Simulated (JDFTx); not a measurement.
# Geometry relaxation of Bi2S2O (part 3 of 4)

Bi2S2O (P4/nmm, 10 atoms in the cell); Kohn-Sham DFT of a periodic cell, PBEsol, PseudoDojo-SR-PBEsol-0.4.1-standard, no spin polarisation (JDFTx 1.7.0 (patched build)); cutoff 1142.88 eV, 3×3×1 k-mesh, fermi-dirac of 0.05 eV. The structure derives from a Materials Project entry.

Geometry of the input (Å; fractional positions):
```
3.9541  0.0000  0.0000
0.0000  3.9541  0.0000
0.0000  0.0000  14.0506
Bi 0.0000  0.5000  0.4109
Bi 0.5000  0.0000  0.5891
Bi 0.5000  0.0000  0.1335
Bi 0.0000  0.5000  0.8665
S  0.5000  0.0000  0.3125
S  0.0000  0.5000  0.6875
S  0.0000  0.5000  0.1057
S  0.5000  0.0000  0.8943
O  0.5000  0.5000  0.5000
O  0.0000  0.0000  0.5000
```

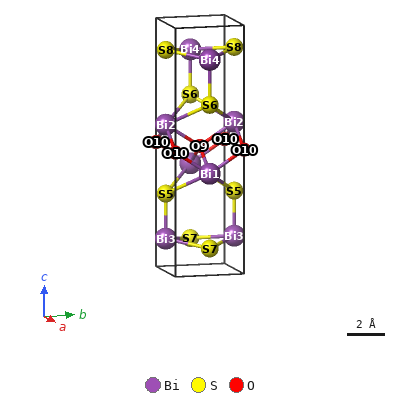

*The geometry at step 4 of the log (ball-and-stick view of the cell of the calculation, seen slightly off an axis; atoms are numbered from 1 in the order of the input).*

### The program's output, continued
```
# Stress tensor in Cartesian coordinates [Eh/a0^3]:
[ -9.27988e-07            0            0  ]
[            0 -9.27988e-07            0  ]
[            0            0 -2.38551e-06  ]

# Ionic positions in cartesian coordinates:
ion Bi   0.000000000024866   3.716100715134332  10.683252139325855 1
ion Bi   3.716100715134332   0.000000000024866  15.472954196406501 1
ion Bi   3.716100715134332   0.000000000024866   3.471883479886346 1
ion Bi   0.000000000024866   3.716100715134332  22.684322855846009 1
ion S   3.716100715134332   0.000000000024866   8.221776053574834 1
ion S   0.000000000024866   3.716100715134332  17.934430282157525 1
ion S   0.000000000024866   3.716100715134332   2.846439874099914 1
ion S   3.716100715134332   0.000000000024866  23.309766461632439 1
ion O   3.716100715134332   3.716100715134332  13.078103167866178 1
ion O   0.000000000024866   0.000000000024866  13.078103167866178 1

# Forces in Cartesian coordinates:
force Bi  -0.000000000000000   0.000000000000000   0.000318614541997 1
force Bi  -0.000000000000000   0.000000000000000  -0.000318614542001 1
force Bi   0.000000000000000  -0.000000000000000  -0.000068088856992 1
force Bi   0.000000000000000  -0.000000000000000   0.000068088856992 1
force S   0.000000000000000   0.000000000000000   0.000072650207161 1
force S   0.000000000000000   0.000000000000000  -0.000072650207161 1
force S   0.000000000000000  -0.000000000000000  -0.000050033255050 1
force S   0.000000000000000   0.000000000000000   0.000050033255050 1
force O   0.000000000000000   0.000000000000000  -0.000000000000000 1
force O   0.000000000000000   0.000000000000000  -0.000000000000000 1

# Energy components:
   Eewald =     -245.8605373390116426
       EH =      109.6465562853535261
     Eloc =     -295.9278049593140167
      Enl =      -60.3472779841096383
      Exc =     -106.7676131569632787
 Exc_core =       46.3012801207953331
       KE =      194.4084274213929575
-------------------------------------
     Etot =     -358.5469696118567526
       TS =        0.0000000003727036
-------------------------------------
        F =     -358.5469696122294749

LatticeMinimize: Iter:   6  F: -358.546969612229475  |grad|_K:  5.890e-04  alpha:  1.000e+00  linmin:  9.904e-02

#--- Lowdin population analysis ---
# oxidation-state Bi +1.212 +1.212 +0.763 +0.763
# oxidation-state S -0.510 -0.510 -0.490 -0.490
# oxidation-state O -0.769 -0.769

-------- Electronic minimization -----------
Will mix electronic density at each iteration.
	FillingsUpdate:  mu: +0.349293538  nElectrons: 96.000000
	FillingsUpdate:  mu: +0.348882804  nElectrons: 96.000000
SCF: Cycle:  0   F: -358.546962237238745   dF: +6.173e-06   |Residual|: 1.051e-03   |deigs|: 1.474e-06
	FillingsUpdate:  mu: +0.348947398  nElectrons: 96.000000
SCF: Cycle:  1   F: -358.546970378134347   dF: -8.141e-06   |Residual|: 6.127e-04   |deigs|: 1.015e-04
	FillingsUpdate:  mu: +0.348939896  nElectrons: 96.000000
[... 5 further cycles ...]
SCF: Cycle:  7   F: -358.546971307710976   dF: -4.546e-10   |Residual|: 4.813e-06   |deigs|: 3.111e-06
	FillingsUpdate:  mu: +0.348976901  nElectrons: 96.000000
SCF: Cycle:  8   F: -358.546971307820968   dF: -1.100e-10   |Residual|: 1.475e-06   |deigs|: 3.052e-06
SCF: Converged (|Delta E|<1.000000e-09 for 2 iters).

Setting wave functions to eigenvectors of Hamiltonian
# Lattice vectors:
R =
[        7.433            0            0  ]
[            0        7.433            0  ]
[            0            0      26.1653  ]
unit cell volume = 1445.62

# Strain tensor in Cartesian coordinates:
[  -0.00524175            0            0  ]
[            0  -0.00524175            0  ]
[            0            0   -0.0145564  ]

# Stress tensor in Cartesian coordinates [Eh/a0^3]:
[ -8.11036e-08            0            0  ]
[            0 -8.11036e-08            0  ]
[            0            0  -3.5091e-07  ]

# Ionic positions in cartesian coordinates:
ion Bi   0.000000000024869   3.716500739143203  10.689082901427902 1
ion Bi   3.716500739143203   0.000000000024869  15.476167376835601 1
ion Bi   3.716500739143203   0.000000000024869   3.472422851472284 1
ion Bi   0.000000000024869   3.716500739143203  22.692827426791222 1
ion S   3.716500739143203   0.000000000024869   8.225134820398797 1
ion S   0.000000000024869   3.716500739143203  17.940115457864710 1
ion S   0.000000000024869   3.716500739143203   2.846417982269734 1
ion S   3.716500739143203   0.000000000024869  23.318832295993769 1
ion O   3.716500739143203   3.716500739143203  13.082625139131752 1
ion O   0.000000000024869   0.000000000024869  13.082625139131752 1

# Forces in Cartesian coordinates:
force Bi   0.000000000000000  -0.000000000000000   0.000091498588187 1
force Bi   0.000000000000000   0.000000000000000  -0.000091498588187 1
force Bi   0.000000000000000   0.000000000000000   0.000195974356456 1
force Bi  -0.000000000000000  -0.000000000000000  -0.000195974356454 1
force S  -0.000000000000000  -0.000000000000000  -0.000150236078686 1
force S   0.000000000000000  -0.000000000000000   0.000150236078686 1
force S   0.000000000000000  -0.000000000000000  -0.000049806405799 1
force S   0.000000000000000  -0.000000000000000   0.000049806405799 1
force O  -0.000000000000000   0.000000000000000   0.000000000000000 1
force O  -0.000000000000000   0.000000000000000   0.000000000000000 1

# Energy components:
   Eewald =     -245.7456384871724140
       EH =      109.7326158657968165
     Eloc =     -296.1269776164901373
      Enl =      -60.3480552770500154
      Exc =     -106.7663622579100462
 Exc_core =       46.3012801132337160
       KE =      194.4061663521432877
-------------------------------------
     Etot =     -358.5469713074488709
       TS =        0.0000000003720959
-------------------------------------
        F =     -358.5469713078209679

LatticeMinimize: Iter:   7  F: -358.546971307820968  |grad|_K:  3.819e-04  alpha:  1.000e+00  linmin: -1.191e-01

#--- Lowdin population analysis ---
# oxidation-state Bi +1.212 +1.212 +0.763 +0.763
# oxidation-state S -0.510 -0.510 -0.490 -0.490
# oxidation-state O -0.769 -0.769

-------- Electronic minimization -----------
Will mix electronic density at each iteration.
	FillingsUpdate:  mu: +0.348976901  nElectrons: 96.000000
	FillingsUpdate:  mu: +0.348401820  nElectrons: 96.000000
SCF: Cycle:  0   F: -358.546931138432114   dF: +3.701e-05   |Residual|: 1.408e-03   |deigs|: 3.042e-06
	FillingsUpdate:  mu: +0.348542358  nElectrons: 96.000000
SCF: Cycle:  1   F: -358.546960956058740   dF: -2.982e-05   |Residual|: 7.244e-04   |deigs|: 1.589e-04
	FillingsUpdate:  mu: +0.348569198  nElectrons: 96.000000
[... 5 further cycles ...]
SCF: Cycle:  7   F: -358.546972059497648   dF: -5.809e-10   |Residual|: 4.598e-06   |deigs|: 3.804e-06
	FillingsUpdate:  mu: +0.348700001  nElectrons: 96.000000
SCF: Cycle:  8   F: -358.546972059715756   dF: -2.181e-10   |Residual|: 1.613e-06   |deigs|: 4.182e-06
SCF: Converged (|Delta E|<1.000000e-09 for 2 iters).

Setting wave functions to eigenvectors of Hamiltonian
# Lattice vectors:
R =
[      7.43276            0            0  ]
[            0      7.43276            0  ]
[            0            0      26.1785  ]
unit cell volume = 1446.25

# Strain tensor in Cartesian coordinates:
[   -0.0052743            0            0  ]
[            0   -0.0052743            0  ]
[            0            0   -0.0140582  ]

# Stress tensor in Cartesian coordinates [Eh/a0^3]:
[  2.29494e-07            0            0  ]
[            0  2.29494e-07            0  ]
[            0            0  4.38737e-07  ]

# Ionic positions in cartesian coordinates:
ion Bi   0.000000000024868   3.716379124099915  10.695901454708002 1
ion Bi   3.716379124099915   0.000000000024868  15.482576226469472 1
ion Bi   3.716379124099915   0.000000000024868   3.475221957783245 1
ion Bi   0.000000000024868   3.716379124099915  22.703255723394232 1
ion S   3.716379124099915   0.000000000024868   8.228017247921073 1
ion S   0.000000000024868   3.716379124099915  17.950460433256406 1
ion S   0.000000000024868   3.716379124099915   2.845197681445828 1
ion S   3.716379124099915   0.000000000024868  23.333279999731648 1
ion O   3.716379124099915   3.716379124099915  13.089238840588738 1
ion O   0.000000000024868   0.000000000024868  13.089238840588738 1

# Forces in Cartesian coordinates:
force Bi   0.000000000000000   0.000000000000000  -0.000030731527584 1
force Bi  -0.000000000000000   0.000000000000000   0.000030731527581 1
force Bi   0.000000000000000  -0.000000000000000   0.000113703037294 1
force Bi  -0.000000000000000  -0.000000000000000  -0.000113703037294 1
force S  -0.000000000000000   0.000000000000000  -0.000064531815340 1
force S  -0.000000000000000   0.000000000000000   0.000064531815340 1
force S   0.000000000000000   0.000000000000000   0.000020854037044 1
force S   0.000000000000000  -0.000000000000000  -0.000020854037044 1
force O   0.000000000000000  -0.000000000000000  -0.000000000000000 1
force O   0.000000000000000   0.000000000000000  -0.000000000000000 1

# Energy components:
   Eewald =     -245.6469445481167213
       EH =      109.8074524261337785
     Eloc =     -296.2997968483609270
      Enl =      -60.3483119591069084
      Exc =     -106.7657333011916023
 Exc_core =       46.3012801073786875
       KE =      194.4050820639133690
-------------------------------------
     Etot =     -358.5469720593503098
       TS =        0.0000000003654543
-------------------------------------
        F =     -358.5469720597157561

LatticeMinimize: Iter:   8  F: -358.546972059715756  |grad|_K:  2.043e-04  alpha:  1.000e+00  linmin:  2.398e-02

#--- Lowdin population analysis ---
# oxidation-state Bi +1.213 +1.213 +0.764 +0.764
# oxidation-state S -0.511 -0.511 -0.490 -0.490
# oxidation-state O -0.769 -0.769

-------- Electronic minimization -----------
Will mix electronic density at each iteration.
	FillingsUpdate:  mu: +0.348700001  nElectrons: 96.000000
	FillingsUpdate:  mu: +0.348603431  nElectrons: 96.000000
SCF: Cycle:  0   F: -358.546968568426450   dF: +3.175e-06   |Residual|: 3.902e-04   |deigs|: 6.413e-06
	FillingsUpdate:  mu: +0.348632077  nElectrons: 96.000000
SCF: Cycle:  1   F: -358.546971173251620   dF: -2.605e-06   |Residual|: 1.366e-04   |deigs|: 3.054e-05
	FillingsUpdate:  mu: +0.348651792  nElectrons: 96.000000
[... 4 further cycles ...]
SCF: Cycle:  6   F: -358.546972187153528   dF: -1.922e-10   |Residual|: 3.581e-06   |deigs|: 9.447e-06
	FillingsUpdate:  mu: +0.348678368  nElectrons: 96.000000
SCF: Cycle:  7   F: -358.546972187199060   dF: -4.553e-11   |Residual|: 1.436e-06   |deigs|: 8.913e-06
SCF: Converged (|Delta E|<1.000000e-09 for 2 iters).

Setting wave functions to eigenvectors of Hamiltonian
# Lattice vectors:
R =
[      7.43257            0            0  ]
[            0      7.43257            0  ]
[            0            0        26.18  ]
unit cell volume = 1446.27

# Strain tensor in Cartesian coordinates:
[  -0.00529896            0            0  ]
[            0  -0.00529896            0  ]
[            0            0   -0.0140006  ]

# Stress tensor in Cartesian coordinates [Eh/a0^3]:
[  1.64165e-07            0            0  ]
[            0  1.64165e-07            0  ]
[            0            0  8.06144e-08  ]

# Ionic positions in cartesian coordinates:
ion Bi   0.000000000024868   3.716286977077687  10.696505253005364 1
ion Bi   3.716286977077687   0.000000000024868  15.483502070267530 1
ion Bi   3.716286977077687   0.000000000024868   3.476419811400562 1
ion Bi   0.000000000024868   3.716286977077687  22.703587511872335 1
ion S   3.716286977077687   0.000000000024868   8.228328260545327 1
ion S   0.000000000024868   3.716286977077687  17.951679062727575 1
ion S   0.000000000024868   3.716286977077687   2.845624783573077 1
ion S   3.716286977077687   0.000000000024868  23.334382539699817 1
ion O   3.716286977077687   3.716286977077687  13.090003661636448 1
ion O   0.000000000024868   0.000000000024868  13.090003661636448 1

# Forces in Cartesian coordinates:
force Bi   0.000000000000000  -0.000000000000000  -0.000008471026408 1
force Bi   0.000000000000000  -0.000000000000000   0.000008471026406 1
force Bi  -0.000000000000000  -0.000000000000000   0.000004582430772 1
force Bi  -0.000000000000000   0.000000000000000  -0.000004582430772 1
force S  -0.000000000000000   0.000000000000000   0.000026746182270 1
force S  -0.000000000000000   0.000000000000000  -0.000026746182269 1
force S   0.000000000000000  -0.000000000000000   0.000025112677041 1
force S   0.000000000000000  -0.000000000000000  -0.000025112677041 1
force O   0.000000000000000   0.000000000000000  -0.000000000000000 1
force O   0.000000000000000   0.000000000000000  -0.000000000000000 1

# Energy components:
   Eewald =     -245.6304069995809130
       EH =      109.8231315741670926
     Eloc =     -296.3322708115829300
      Enl =      -60.3481991662503745
      Exc =     -106.7658651681107358
 Exc_core =       46.3012801076435707
       KE =      194.4053582768801220
-------------------------------------
     Etot =     -358.5469721868341253
       TS =        0.0000000003649372
-------------------------------------
        F =     -358.5469721871990600

LatticeMinimize: Iter:   9  F: -358.546972187199060  |grad|_K:  6.204e-05  alpha:  1.000e+00  linmin: -3.479e-02
LatticeMinimize: Converged (|Delta F|<1.000000e-06 for 2 iters).

#--- Lowdin population analysis ---
# oxidation-state Bi +1.213 +1.213 +0.764 +0.764
# oxidation-state S -0.511 -0.511 -0.490 -0.490
# oxidation-state O -0.769 -0.769

Dumping 'run.eigStats' ...
	eMin: -0.512313 at state 2 ( [ +0.333333 +0.333333 +0.000000 ] spin 0 )
	HOMO: +0.312544 at state 1 ( [ +0.000000 +0.333333 +0.000000 ] spin 0 )
	mu  : +0.348678
	LUMO: +0.381082 at state 0 ( [ +0.000000 +0.000000 +0.000000 ] spin 0 )
	eMax: +0.552869 at state 2 ( [ +0.333333 +0.333333 +0.000000 ] spin 0 )
	HOMO-LUMO gap: +0.068537
	Optical gap  : +0.077452 at state 1 ( [ +0.000000 +0.333333 +0.000000 ] spin 0 )
Done!
```

### Trajectory as extended XYZ (Å, eV, eV/Å), 10 frames, from step=0 to step=9
```
10
Lattice="3.9541 0.0000 0.0000 0.0000 3.9541 0.0000 0.0000 0.0000 14.0506" Properties=species:S:1:pos:R:3:forces:R:3 step=0 energy=-9756.52054
Bi    0.0000    1.9771    5.7735    0.0000   0.0000  -0.2590
Bi    1.9771    0.0000    8.2771    0.0000   0.0000   0.2590
Bi    1.9771    0.0000    1.8758    0.0000   0.0000  -0.1280
Bi    0.0000    1.9771   12.1748    0.0000   0.0000   0.1280
S     1.9771    0.0000    4.3910    0.0000   0.0000   0.1931
S     0.0000    1.9771    9.6596    0.0000   0.0000  -0.1931
S     0.0000    1.9771    1.4850    0.0000   0.0000   0.1223
S     1.9771    0.0000   12.5656    0.0000   0.0000  -0.1223
O     1.9771    1.9771    7.0253    0.0000   0.0000   0.0000
O     0.0000    0.0000    7.0253    0.0000   0.0000   0.0000
10
Lattice="3.9517 0.0000 0.0000 0.0000 3.9517 0.0000 0.0000 0.0000 14.0460" Properties=species:S:1:pos:R:3:forces:R:3 step=1 energy=-9756.52603
Bi    0.0000    1.9758    5.7689    0.0000   0.0000  -0.2284
Bi    1.9758    0.0000    8.2771    0.0000   0.0000   0.2284
Bi    1.9758    0.0000    1.8739    0.0000   0.0000  -0.0956
Bi    0.0000    1.9758   12.1721    0.0000   0.0000   0.0956
S     1.9758    0.0000    4.3915    0.0000   0.0000   0.1576
S     0.0000    1.9758    9.6545    0.0000   0.0000  -0.1576
S     0.0000    1.9758    1.4857    0.0000   0.0000   0.1151
S     1.9758    0.0000   12.5603    0.0000   0.0000  -0.1151
O     1.9758    1.9758    7.0230    0.0000   0.0000   0.0000
O     0.0000    0.0000    7.0230    0.0000   0.0000   0.0000
10
Lattice="3.9340 0.0000 0.0000 0.0000 3.9340 0.0000 0.0000 0.0000 13.9876" Properties=species:S:1:pos:R:3:forces:R:3 step=2 energy=-9756.55089
Bi    0.0000    1.9670    5.7289    0.0000   0.0000  -0.0937
Bi    1.9670    0.0000    8.2588    0.0000   0.0000   0.0937
Bi    1.9670    0.0000    1.8642    0.0000   0.0000  -0.0655
Bi    0.0000    1.9670   12.1234    0.0000   0.0000   0.0655
S     1.9670    0.0000    4.3808    0.0000   0.0000   0.0893
S     0.0000    1.9670    9.6068    0.0000   0.0000  -0.0893
S     0.0000    1.9670    1.4897    0.0000   0.0000   0.0778
S     1.9670    0.0000   12.4979    0.0000   0.0000  -0.0778
O     1.9670    1.9670    6.9938    0.0000   0.0000   0.0000
O     0.0000    0.0000    6.9938    0.0000   0.0000   0.0000
10
Lattice="3.9303 0.0000 0.0000 0.0000 3.9303 0.0000 0.0000 0.0000 13.9373" Properties=species:S:1:pos:R:3:forces:R:3 step=3 energy=-9756.55680
Bi    0.0000    1.9652    5.7018    0.0000   0.0000  -0.0519
Bi    1.9652    0.0000    8.2355    0.0000   0.0000   0.0519
Bi    1.9652    0.0000    1.8550    0.0000   0.0000  -0.0466
Bi    0.0000    1.9652   12.0823    0.0000   0.0000   0.0466
S     1.9652    0.0000    4.3702    0.0000   0.0000   0.0590
S     0.0000    1.9652    9.5671    0.0000   0.0000  -0.0590
S     0.0000    1.9652    1.4944    0.0000   0.0000   0.0505
S     1.9652    0.0000   12.4429    0.0000   0.0000  -0.0505
O     1.9652    1.9652    6.9686    0.0000   0.0000   0.0000
O     0.0000    0.0000    6.9686    0.0000   0.0000   0.0000
10
Lattice="3.9347 0.0000 0.0000 0.0000 3.9347 0.0000 0.0000 0.0000 13.8960" Properties=species:S:1:pos:R:3:forces:R:3 step=4 energy=-9756.55909
Bi    0.0000    1.9674    5.6810    0.0000   0.0000  -0.0075
Bi    1.9674    0.0000    8.2151    0.0000   0.0000   0.0075
Bi    1.9674    0.0000    1.8457    0.0000   0.0000  -0.0003
Bi    0.0000    1.9674   12.0503    0.0000   0.0000   0.0003
S     1.9674    0.0000    4.3628    0.0000   0.0000   0.0113
S     0.0000    1.9674    9.5332    0.0000   0.0000  -0.0113
S     0.0000    1.9674    1.5003    0.0000   0.0000   0.0248
S     1.9674    0.0000   12.3957    0.0000   0.0000  -0.0248
O     1.9674    1.9674    6.9480    0.0000   0.0000   0.0000
O     0.0000    0.0000    6.9480    0.0000   0.0000   0.0000
10
Lattice="3.9304 0.0000 0.0000 0.0000 3.9304 0.0000 0.0000 0.0000 13.8623" Properties=species:S:1:pos:R:3:forces:R:3 step=5 energy=-9756.55980
Bi    0.0000    1.9652    5.6662    0.0000   0.0000  -0.0463
Bi    1.9652    0.0000    8.1961    0.0000   0.0000   0.0463
Bi    1.9652    0.0000    1.8414    0.0000   0.0000  -0.0239
Bi    0.0000    1.9652   12.0209    0.0000   0.0000   0.0239
S     1.9652    0.0000    4.3542    0.0000   0.0000   0.0296
S     0.0000    1.9652    9.5081    0.0000   0.0000  -0.0296
S     0.0000    1.9652    1.5026    0.0000   0.0000   0.0104
S     1.9652    0.0000   12.3597    0.0000   0.0000  -0.0104
O     1.9652    1.9652    6.9311    0.0000   0.0000   0.0000
O     0.0000    0.0000    6.9311    0.0000   0.0000   0.0000
10
Lattice="3.9330 0.0000 0.0000 0.0000 3.9330 0.0000 0.0000 0.0000 13.8413" Properties=species:S:1:pos:R:3:forces:R:3 step=6 energy=-9756.56008
Bi    0.0000    1.9665    5.6533    0.0000   0.0000   0.0164
Bi    1.9665    0.0000    8.1879    0.0000   0.0000  -0.0164
Bi    1.9665    0.0000    1.8372    0.0000   0.0000  -0.0035
Bi    0.0000    1.9665   12.0040    0.0000   0.0000   0.0035
S     1.9665    0.0000    4.3508    0.0000   0.0000   0.0037
S     0.0000    1.9665    9.4905    0.0000   0.0000  -0.0037
S     0.0000    1.9665    1.5063    0.0000   0.0000  -0.0026
S     1.9665    0.0000   12.3350    0.0000   0.0000   0.0026
O     1.9665    1.9665    6.9206    0.0000   0.0000   0.0000
O     0.0000    0.0000    6.9206    0.0000   0.0000   0.0000
10
Lattice="3.9334 0.0000 0.0000 0.0000 3.9334 0.0000 0.0000 0.0000 13.8461" Properties=species:S:1:pos:R:3:forces:R:3 step=7 energy=-9756.56012
Bi    0.0000    1.9667    5.6564    0.0000   0.0000   0.0047
Bi    1.9667    0.0000    8.1896    0.0000   0.0000  -0.0047
Bi    1.9667    0.0000    1.8375    0.0000   0.0000   0.0101
Bi    0.0000    1.9667   12.0085    0.0000   0.0000  -0.0101
S     1.9667    0.0000    4.3526    0.0000   0.0000  -0.0077
S     0.0000    1.9667    9.4935    0.0000   0.0000   0.0077
S     0.0000    1.9667    1.5063    0.0000   0.0000  -0.0026
S     1.9667    0.0000   12.3398    0.0000   0.0000   0.0026
O     1.9667    1.9667    6.9230    0.0000   0.0000   0.0000
O     0.0000    0.0000    6.9230    0.0000   0.0000   0.0000
```

The PBEsol cell relaxation behind this (10 atoms in its input) took 5.1 min (wall time) on 2 threads of AMD EPYC 9R45 (Zen 5). The command was `jdftx -c 2 -i Bi2S2O.in -o Bi2S2O.out`. The host was shared with other jobs, which can slow a run.
